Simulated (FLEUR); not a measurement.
System: CuI (space group F-43m).

Calculation (FLEUR MaX-R8.1 (later development tree)): all-electron LAPW DFT, no spin polarisation; energies at scaled volumes of the given cell, shape and fractions fixed, counted from the fit's minimum, third-order Birch-Murnaghan fit. All runs: no spin polarisation.

- k mesh: 8×8×8
- occupations: Fermi–Dirac
- smearing width: 0.05 eV
- potentials: all electron

What does the calculation give for the energy against volume, with one curve for each functional? The cases: r2SCAN; PBEsol.

The fitted equilibrium volumes, smallest first, are PBEsol 26.189, r2SCAN 27.305 Å³/atom. The fitted bulk moduli, smallest first, are r2SCAN 43.0, PBEsol 48.9 GPa.

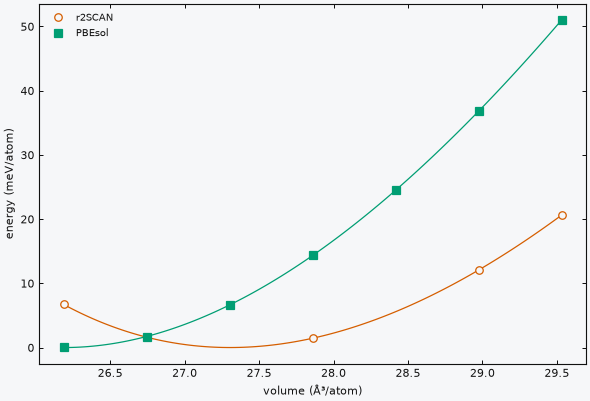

Limits of the calculation: the fit and the printed pressures may not fully agree, or the minimum may lie near the end of the range (PBEsol).
